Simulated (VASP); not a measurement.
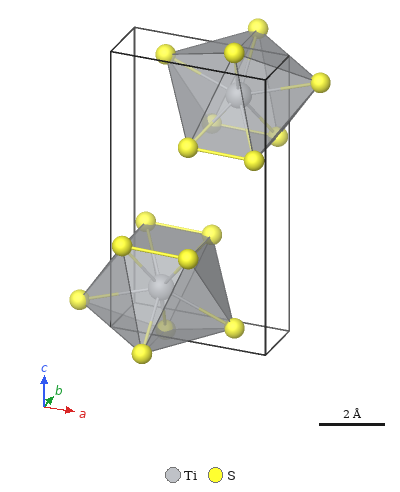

**Figure 1.** The structure as given in the input (polyhedral view of the cell of the calculation, seen slightly off an axis; polyhedra are completed across the faces of the cell).

**Run report: TiS$_{3}$, geometry relaxation (part 1 of 5)**

- system: TiS$_{3}$ (P2₁/m, 8 atoms in the cell)
- method: Kohn-Sham DFT of a periodic cell, PBE, VASP PAW PBE potentials, recommended (VASP 6.6.1)

The structure derives from an entry of the Crystallography Open Database. The run did not end well. It belongs to a series of runs on one base structure; here: xc = PBE.

### OSZICAR
```
N       E                     dE             d eps       ncg     rms          rms(c)
DAV:   1     0.700012532400E+03    0.70001E+03   -0.30789E+04  2304   0.186E+03
DAV:   2     0.610147979396E+02   -0.63900E+03   -0.62288E+03  2364   0.489E+02
DAV:   3    -0.459715476274E+02   -0.10699E+03   -0.10362E+03  3664   0.163E+02
DAV:   4    -0.542236986718E+02   -0.82522E+01   -0.82207E+01  3616   0.440E+01
DAV:   5    -0.546852454483E+02   -0.46155E+00   -0.46131E+00  3400   0.854E+00    0.253E+01
RMM:   6    -0.491552934411E+02    0.55300E+01   -0.59791E+01  3435   0.379E+01    0.123E+01
RMM:   7    -0.478113239757E+02    0.13440E+01   -0.52438E+00  2904   0.159E+01    0.889E+00
RMM:   8    -0.480530476063E+02   -0.24172E+00   -0.46570E+00  3239   0.803E+00    0.148E+00
RMM:   9    -0.479883311208E+02    0.64716E-01   -0.74831E-01  3436   0.418E+00    0.114E+00
RMM:  10    -0.480092739227E+02   -0.20943E-01   -0.50889E-01  3325   0.279E+00    0.701E-01
RMM:  11    -0.480135952603E+02   -0.43213E-02   -0.18590E-01  3521   0.179E+00    0.480E-01
RMM:  12    -0.480228542518E+02   -0.92590E-02   -0.10452E-01  4002   0.114E+00    0.495E-01
RMM:  13    -0.480259775100E+02   -0.31233E-02   -0.40834E-02  3915   0.691E-01    0.546E-01
RMM:  14    -0.480338410426E+02   -0.78635E-02   -0.35799E-02  3734   0.708E-01    0.105E+00
RMM:  15    -0.480284536074E+02    0.53874E-02   -0.97169E-02  3785   0.153E+00    0.482E-01
RMM:  16    -0.480274402377E+02    0.10134E-02   -0.93054E-03  3452   0.521E-01    0.158E-01
RMM:  17    -0.480274426157E+02   -0.23780E-05   -0.51611E-03  3802   0.295E-01    0.954E-02
RMM:  18    -0.480273504258E+02    0.92190E-04   -0.19376E-03  3864   0.181E-01    0.937E-02
RMM:  19    -0.480274242965E+02   -0.73871E-04   -0.11815E-03  3782   0.142E-01    0.591E-02
RMM:  20    -0.480274597174E+02   -0.35421E-04   -0.90336E-04  3667   0.143E-01    0.845E-02
RMM:  21    -0.480274851983E+02   -0.25481E-04   -0.44300E-04  3850   0.855E-02    0.588E-02
RMM:  22    -0.480275015348E+02   -0.16336E-04   -0.39342E-04  3654   0.768E-02    0.161E-02
RMM:  23    -0.480275183428E+02   -0.16808E-04   -0.21311E-04  3708   0.577E-02    0.170E-02
RMM:  24    -0.480275332942E+02   -0.14951E-04   -0.16397E-04  3306   0.401E-02    0.111E-02
RMM:  25    -0.480275385990E+02   -0.53048E-05   -0.71265E-05  3408   0.359E-02    0.378E-03
RMM:  26    -0.480275453322E+02   -0.67332E-05   -0.73193E-05  2795   0.263E-02    0.297E-03
RMM:  27    -0.480275479413E+02   -0.26092E-05   -0.31858E-05  2744   0.214E-02    0.260E-03
RMM:  28    -0.480275506732E+02   -0.27319E-05   -0.30888E-05  2510   0.182E-02    0.163E-03
RMM:  29    -0.480275519633E+02   -0.12901E-05   -0.15945E-05  2476   0.160E-02    0.281E-03
RMM:  30    -0.480275530711E+02   -0.11078E-05   -0.14063E-05  2409   0.142E-02    0.277E-03
RMM:  31    -0.480275536620E+02   -0.59086E-06   -0.80885E-06  2290   0.130E-02
   1 F= -.48027554E+02 E0= -.48026821E+02  d E =-.480276E+02
       N       E                     dE             d eps       ncg     rms          rms(c)
DAV:   1    -0.481806631805E+02   -0.15311E+00   -0.34326E+01  2836   0.519E+01    0.987E+00
RMM:   2    -0.481244493471E+02    0.56214E-01   -0.36319E+00  2976   0.140E+01    0.275E+00
RMM:   3    -0.480851957549E+02    0.39254E-01   -0.10292E+00  3170   0.704E+00    0.145E+00
RMM:   4    -0.480760336645E+02    0.91621E-02   -0.38209E-01  3584   0.416E+00    0.893E-01
RMM:   5    -0.480781095193E+02   -0.20759E-02   -0.15504E-01  3669   0.220E+00    0.350E-01
RMM:   6    -0.480866317650E+02   -0.85222E-02   -0.98619E-02  3863   0.130E+00    0.175E-01
RMM:   7    -0.480893520591E+02   -0.27203E-02   -0.34818E-02  3925   0.837E-01    0.765E-02
RMM:   8    -0.480921832867E+02   -0.28312E-02   -0.30337E-02  4030   0.568E-01    0.515E-02
RMM:   9    -0.480932990811E+02   -0.11158E-02   -0.13225E-02  3982   0.401E-01    0.395E-02
RMM:  10    -0.480943129759E+02   -0.10139E-02   -0.11070E-02  3962   0.318E-01    0.227E-02
RMM:  11    -0.480947601948E+02   -0.44722E-03   -0.52680E-03  3935   0.241E-01    0.132E-02
RMM:  12    -0.480952079124E+02   -0.44772E-03   -0.49138E-03  3878   0.194E-01    0.146E-02
RMM:  13    -0.480954270720E+02   -0.21916E-03   -0.25144E-03  3712   0.152E-01    0.257E-02
RMM:  14    -0.480956140539E+02   -0.18698E-03   -0.21089E-03  3682   0.125E-01    0.204E-02
RMM:  15    -0.480957113996E+02   -0.97346E-04   -0.11584E-03  3555   0.100E-01    0.162E-02
RMM:  16    -0.480957975523E+02   -0.86153E-04   -0.96861E-04  3388   0.822E-02    0.166E-02
RMM:  17    -0.480958470448E+02   -0.49493E-04   -0.57389E-04  3228   0.667E-02    0.175E-02
RMM:  18    -0.480958871472E+02   -0.40102E-04   -0.45412E-04  3170   0.560E-02    0.187E-02
RMM:  19    -0.480959114925E+02   -0.24345E-04   -0.28832E-04  3092   0.468E-02    0.172E-02
RMM:  20    -0.480959301679E+02   -0.18675E-04   -0.21943E-04  3115   0.401E-02    0.153E-02
RMM:  21    -0.480959438169E+02   -0.13649E-04   -0.14730E-04  2942   0.339E-02    0.194E-02
RMM:  22    -0.480959534103E+02   -0.95934E-05   -0.11034E-04  2939   0.290E-02    0.201E-02
RMM:  23    -0.480959598126E+02   -0.64023E-05   -0.74507E-05  2558   0.243E-02    0.205E-02
RMM:  24    -0.480959639870E+02   -0.41744E-05   -0.54939E-05  2843   0.220E-02    0.191E-02
RMM:  25    -0.480959668746E+02   -0.28876E-05   -0.39767E-05  2824   0.195E-02    0.176E-02
RMM:  26    -0.480959684172E+02   -0.15426E-05   -0.30229E-05  2814   0.181E-02    0.138E-02
RMM:  27    -0.480959695575E+02   -0.11403E-05   -0.21622E-05  2784   0.164E-02    0.978E-03
RMM:  28    -0.480959708258E+02   -0.12683E-05   -0.18472E-05  2803   0.153E-02    0.439E-03
RMM:  29    -0.480959716163E+02   -0.79050E-06   -0.10253E-05  2123   0.121E-02    0.383E-03
RMM:  30    -0.480959720612E+02   -0.44488E-06   -0.64256E-06  2008   0.110E-02
   2 F= -.48095972E+02 E0= -.48095011E+02  d E =-.684184E-01
       N       E                     dE             d eps       ncg     rms          rms(c)
DAV:   1    -0.481603723051E+02   -0.64401E-01   -0.50417E+00  2772   0.203E+01    0.273E+00
RMM:   2    -0.481504106014E+02    0.99617E-02   -0.49511E-01  2952   0.512E+00    0.108E+00
RMM:   3    -0.481462350814E+02    0.41755E-02   -0.15130E-01  3233   0.252E+00    0.517E-01
RMM:   4    -0.481452450621E+02    0.99002E-03   -0.52942E-02  3522   0.154E+00    0.354E-01
RMM:   5    -0.481463918376E+02   -0.11468E-02   -0.19500E-02  3711   0.778E-01    0.277E-01
RMM:   6    -0.481473022731E+02   -0.91044E-03   -0.11171E-02  3759   0.441E-01    0.872E-02
RMM:   7    -0.481476376504E+02   -0.33538E-03   -0.39981E-03  3782   0.280E-01    0.193E-02
RMM:   8    -0.481479638617E+02   -0.32621E-03   -0.35948E-03  3878   0.202E-01    0.229E-02
RMM:   9    -0.481481157748E+02   -0.15191E-03   -0.17670E-03  3886   0.147E-01    0.105E-02
RMM:  10    -0.481482540354E+02   -0.13826E-03   -0.15132E-03  3724   0.113E-01    0.100E-02
RMM:  11    -0.481483148179E+02   -0.60783E-04   -0.71866E-04  3472   0.877E-02    0.325E-03
RMM:  12    -0.481483761980E+02   -0.61380E-04   -0.67908E-04  3251   0.705E-02    0.521E-03
RMM:  13    -0.481484035196E+02   -0.27322E-04   -0.32414E-04  3090   0.556E-02    0.398E-03
RMM:  14    -0.481484304089E+02   -0.26889E-04   -0.29872E-04  3059   0.461E-02    0.493E-03
RMM:  15    -0.481484445822E+02   -0.14173E-04   -0.16262E-04  2815   0.372E-02    0.733E-03
RMM:  16    -0.481484565312E+02   -0.11949E-04   -0.13923E-04  3162   0.344E-02    0.113E-03
RMM:  17    -0.481484632157E+02   -0.66844E-05   -0.78455E-05  2592   0.262E-02    0.145E-03
RMM:  18    -0.481484684298E+02   -0.52141E-05   -0.60002E-05  2619   0.225E-02    0.188E-03
RMM:  19    -0.481484717543E+02   -0.33246E-05   -0.39751E-05  2520   0.197E-02    0.237E-03
RMM:  20    -0.481484742877E+02   -0.25334E-05   -0.29522E-05  2258   0.170E-02    0.267E-03
RMM:  21    -0.481484759340E+02   -0.16462E-05   -0.20075E-05  2289   0.152E-02    0.343E-03
RMM:  22    -0.481484771638E+02   -0.12298E-05   -0.15979E-05  2604   0.150E-02    0.600E-03
RMM:  23    -0.481484783830E+02   -0.12192E-05   -0.14207E-05  2490   0.134E-02    0.797E-03
RMM:  24    -0.481484789715E+02   -0.58853E-06   -0.75543E-06  2185   0.117E-02
   3 F= -.48148479E+02 E0= -.48147680E+02  d E =-.120925E+00
       N       E                     dE             d eps       ncg     rms          rms(c)
DAV:   1    -0.485939405294E+02   -0.44546E+00   -0.11891E+01  2756   0.318E+01    0.546E+00
RMM:   2    -0.484188243087E+02    0.17512E+00   -0.43091E+00  3218   0.132E+01    0.279E+00
RMM:   3    -0.481807332370E+02    0.23809E+00   -0.46722E-01  3023   0.515E+00    0.133E+00
RMM:   4    -0.481832263318E+02   -0.24931E-02   -0.43583E-01  3213   0.275E+00    0.776E-01
RMM:   5    -0.481720599042E+02    0.11166E-01   -0.82062E-02  3166   0.187E+00    0.396E-01
RMM:   6    -0.481751463551E+02   -0.30865E-02   -0.32668E-02  3641   0.893E-01    0.212E-01
RMM:   7    -0.481770980058E+02   -0.19517E-02   -0.21333E-02  3666   0.534E-01    0.157E-01
RMM:   8    -0.481777449588E+02   -0.64695E-03   -0.64325E-03  3709   0.337E-01    0.714E-02
RMM:   9    -0.481778824796E+02   -0.13752E-03   -0.34538E-03  3742   0.251E-01    0.256E-02
RMM:  10    -0.481781504504E+02   -0.26797E-03   -0.29113E-03  4060   0.165E-01    0.194E-02
RMM:  11    -0.481782358720E+02   -0.85422E-04   -0.10129E-03  3923   0.108E-01    0.209E-02
RMM:  12    -0.481782826517E+02   -0.46780E-04   -0.61767E-04  3674   0.959E-02    0.434E-03
RMM:  13    -0.481783388822E+02   -0.56231E-04   -0.61798E-04  3653   0.695E-02    0.345E-03
RMM:  14    -0.481783662053E+02   -0.27323E-04   -0.32219E-04  3288   0.531E-02    0.370E-03
RMM:  15    -0.481783880870E+02   -0.21882E-04   -0.24627E-04  3220   0.436E-02    0.490E-03
RMM:  16    -0.481784006094E+02   -0.12522E-04   -0.14975E-04  3075   0.366E-02    0.321E-03
RMM:  17    -0.481784146697E+02   -0.14060E-04   -0.15459E-04  3270   0.341E-02    0.639E-03
RMM:  18    -0.481784210214E+02   -0.63517E-05   -0.82731E-05  2727   0.260E-02    0.471E-03
RMM:  19    -0.481784262492E+02   -0.52277E-05   -0.63852E-05  2746   0.223E-02    0.197E-03
RMM:  20    -0.481784296161E+02   -0.33669E-05   -0.40380E-05  2349   0.187E-02    0.183E-03
RMM:  21    -0.481784324203E+02   -0.28043E-05   -0.33345E-05  2307   0.171E-02    0.161E-03
RMM:  22    -0.481784343156E+02   -0.18953E-05   -0.22295E-05  2251   0.156E-02    0.150E-03
RMM:  23    -0.481784358496E+02   -0.15339E-05   -0.18616E-05  2125   0.145E-02    0.145E-03
RMM:  24    -0.481784368155E+02   -0.96592E-06   -0.12745E-05  2223   0.136E-02    0.142E-03
RMM:  25    -0.481784376213E+02   -0.80579E-06   -0.10133E-05  2099   0.128E-02    0.121E-03
RMM:  26    -0.481784382959E+02   -0.67467E-06   -0.90373E-06  2402   0.127E-02
   4 F= -.48178438E+02 E0= -.48177823E+02  d E =-.299593E-01
       N       E                     dE             d eps       ncg     rms          rms(c)
DAV:   1    -0.481816318063E+02   -0.31942E-02   -0.85078E-02  2976   0.268E+00    0.452E-01
RMM:   2    -0.481799540221E+02    0.16778E-02   -0.26796E-02  3195   0.104E+00    0.216E-01
RMM:   3    -0.481786761336E+02    0.12779E-02   -0.31244E-03  3015   0.417E-01    0.111E-01
RMM:   4    -0.481786307347E+02    0.45399E-04   -0.23153E-03  3036   0.232E-01    0.455E-02
RMM:   5    -0.481786417014E+02   -0.10967E-04   -0.44623E-04  3368   0.116E-01    0.339E-02
RMM:   6    -0.481786636337E+02   -0.21932E-04   -0.16788E-04  3631   0.588E-02    0.260E-02
RMM:   7    -0.481786735007E+02   -0.98670E-05   -0.77196E-05  3509   0.370E-02    0.162E-02
RMM:   8    -0.481786819943E+02   -0.84935E-05   -0.35093E-05  3180   0.232E-02    0.541E-03
RMM:   9    -0.481786837744E+02   -0.17802E-05   -0.15368E-05  2423   0.149E-02    0.408E-03
RMM:  10    -0.481786840989E+02   -0.32442E-06   -0.49964E-06  2164   0.112E-02
   5 F= -.48178684E+02 E0= -.48178058E+02  d E =-.302051E-01
       N       E                     dE             d eps       ncg     rms          rms(c)
DAV:   1    -0.481998377326E+02   -0.21154E-01   -0.22983E+00  2428   0.996E+00    0.140E+00
RMM:   2    -0.481962823065E+02    0.35554E-02   -0.21426E-01  2981   0.320E+00    0.618E-01
RMM:   3    -0.481933660494E+02    0.29163E-02   -0.45181E-02  3228   0.153E+00    0.325E-01
RMM:   4    -0.481931435847E+02    0.22246E-03   -0.17868E-02  3810   0.764E-01    0.255E-01
RMM:   5    -0.481929349067E+02    0.20868E-03   -0.62715E-03  3795   0.409E-01    0.939E-02
RMM:   6    -0.481932998252E+02   -0.36492E-03   -0.47466E-03  3942   0.276E-01    0.417E-02
RMM:   7    -0.481934482506E+02   -0.14843E-03   -0.20312E-03  3964   0.187E-01    0.260E-02
RMM:   8    -0.481935818777E+02   -0.13363E-03   -0.14917E-03  4054   0.141E-01    0.163E-02
RMM:   9    -0.481936444275E+02   -0.62550E-04   -0.76022E-04  3892   0.110E-01    0.999E-03
RMM:  10    -0.481937044645E+02   -0.60037E-04   -0.66975E-04  3778   0.866E-02    0.455E-03
RMM:  11    -0.481937363907E+02   -0.31926E-04   -0.37542E-04  3569   0.681E-02    0.454E-03
RMM:  12    -0.481937573070E+02   -0.20916E-04   -0.24120E-04  3340   0.552E-02    0.405E-03
RMM:  13    -0.481937722949E+02   -0.14988E-04   -0.17345E-04  3267   0.466E-02    0.159E-03
RMM:  14    -0.481937834402E+02   -0.11145E-04   -0.12556E-04  3056   0.390E-02    0.156E-03
RMM:  15    -0.481937913661E+02   -0.79259E-05   -0.90415E-05  3065   0.333E-02    0.158E-03
RMM:  16    -0.481937968256E+02   -0.54595E-05   -0.62687E-05  2952   0.286E-02    0.191E-03
RMM:  17    -0.481938010456E+02   -0.42199E-05   -0.47453E-05  2967   0.249E-02    0.240E-03
RMM:  18    -0.481938034444E+02   -0.23989E-05   -0.31305E-05  2908   0.219E-02    0.105E-03
RMM:  19    -0.481938055370E+02   -0.20925E-05   -0.24877E-05  2882   0.193E-02    0.109E-03
RMM:  20    -0.481938067717E+02   -0.12347E-05   -0.15965E-05  2738   0.171E-02    0.103E-03
RMM:  21    -0.481938078345E+02   -0.10629E-05   -0.12600E-05  2596   0.155E-02    0.101E-03
RMM:  22    -0.481938085376E+02   -0.70305E-06   -0.89563E-06  2540   0.143E-02
   6 F= -.48193809E+02 E0= -.48193115E+02  d E =-.151244E-01
       N       E                     dE             d eps       ncg     rms          rms(c)
DAV:   1    -0.481972670626E+02   -0.34592E-02   -0.57386E-01  2544   0.497E+00    0.683E-01
RMM:   2    -0.481963939777E+02    0.87308E-03   -0.54798E-02  2996   0.161E+00    0.316E-01
RMM:   3    -0.481956172917E+02    0.77669E-03   -0.11248E-02  3226   0.768E-01    0.158E-01
RMM:   4    -0.481955626936E+02    0.54598E-04   -0.46501E-03  3800   0.386E-01    0.123E-01
RMM:   5    -0.481955326945E+02    0.29999E-04   -0.16065E-03  3828   0.206E-01    0.488E-02
RMM:   6    -0.481956265370E+02   -0.93843E-04   -0.12211E-03  3948   0.139E-01    0.219E-02
RMM:   7    -0.481956654919E+02   -0.38955E-04   -0.52266E-04  3958   0.957E-02    0.128E-02
RMM:   8    -0.481957004262E+02   -0.34934E-04   -0.39645E-04  3959   0.721E-02    0.691E-03
RMM:   9    -0.481957180123E+02   -0.17586E-04   -0.20837E-04  3689   0.562E-02    0.525E-03
RMM:  10    -0.481957331011E+02   -0.15089E-04   -0.17099E-04  3418   0.442E-02    0.280E-03
RMM:  11    -0.481957415703E+02   -0.84692E-05   -0.10032E-04  3205   0.354E-02    0.257E-03
RMM:  12    -0.481957472357E+02   -0.56653E-05   -0.66467E-05  3165   0.298E-02    0.186E-03
RMM:  13    -0.481957512421E+02   -0.40064E-05   -0.48214E-05  3043   0.258E-02    0.140E-03
RMM:  14    -0.481957543024E+02   -0.30603E-05   -0.34166E-05  2992   0.222E-02    0.123E-03
RMM:  15    -0.481957564592E+02   -0.21568E-05   -0.25057E-05  2739   0.192E-02    0.146E-03
RMM:  16    -0.481957578686E+02   -0.14094E-05   -0.17147E-05  2718   0.171E-02    0.184E-03
RMM:  17    -0.481957589585E+02   -0.10899E-05   -0.13215E-05  2673   0.155E-02    0.187E-03
RMM:  18    -0.481957596502E+02   -0.69172E-06   -0.86985E-06  2479   0.140E-02
   7 F= -.48195760E+02 E0= -.48194967E+02  d E =-.170756E-01
       N       E                     dE             d eps       ncg     rms          rms(c)
DAV:   1    -0.482112520548E+02   -0.15493E-01   -0.16181E+00  2864   0.142E+01    0.128E+00
RMM:   2    -0.482069890255E+02    0.42630E-02   -0.28959E-01  3116   0.375E+00    0.663E-01
RMM:   3    -0.481999587583E+02    0.70303E-02   -0.43734E-02  2986   0.167E+00    0.388E-01
RMM:   4    -0.481994224532E+02    0.53631E-03   -0.20015E-02  3295   0.873E-01    0.199E-01
RMM:   5    -0.481999528901E+02   -0.53044E-03   -0.76817E-03  3718   0.458E-01    0.111E-01
RMM:   6    -0.482001903389E+02   -0.23745E-03   -0.29273E-03  3749   0.241E-01    0.552E-02
RMM:   7    -0.482003191397E+02   -0.12880E-03   -0.13117E-03  3886   0.152E-01    0.163E-02
RMM:   8    -0.482003798131E+02   -0.60673E-04   -0.63519E-04  3857   0.101E-01    0.162E-02
RMM:   9    -0.482004135759E+02   -0.33763E-04   -0.36469E-04  3795   0.755E-02    0.421E-03
RMM:  10    -0.482004348524E+02   -0.21277E-04   -0.23232E-04  3427   0.527E-02    0.617E-03
RMM:  11    -0.482004476262E+02   -0.12774E-04   -0.14165E-04  3224   0.401E-02    0.680E-03
RMM:  12    -0.482004557009E+02   -0.80747E-05   -0.88414E-05  3067   0.318E-02    0.111E-02
RMM:  13    -0.482004606013E+02   -0.49004E-05   -0.59327E-05  3049   0.271E-02    0.717E-03
RMM:  14    -0.482004639782E+02   -0.33769E-05   -0.40395E-05  2835   0.226E-02    0.602E-03
RMM:  15    -0.482004662668E+02   -0.22887E-05   -0.26893E-05  2716   0.189E-02    0.618E-03
RMM:  16    -0.482004677767E+02   -0.15098E-05   -0.17772E-05  2482   0.162E-02    0.689E-03
RMM:  17    -0.482004686716E+02   -0.89497E-06   -0.13218E-05  2709   0.153E-02    0.452E-03
RMM:  18    -0.482004692836E+02   -0.61193E-06   -0.85220E-06  2450   0.133E-02
   8 F= -.48200469E+02 E0= -.48199579E+02  d E =-.470963E-02
       N       E                     dE             d eps       ncg     rms          rms(c)
DAV:   1    -0.482006160528E+02   -0.14738E-03   -0.17780E-02  3076   0.149E+00    0.132E-01
RMM:   2    -0.482005754488E+02    0.40604E-04   -0.31462E-03  3138   0.387E-01    0.690E-02
RMM:   3    -0.482005054014E+02    0.70047E-04   -0.47960E-04  3023   0.174E-01    0.402E-02
```

Time and hardware: the PBE cell relaxation behind this (8 atoms in its input) was stopped at its time limit after 60 min of wall time on one MPI rank of AMD EPYC 9R14 (Zen 4). The command was `mpirun -np 1 vasp_std > vasp.out`. The host was shared with other jobs, which can slow a run.
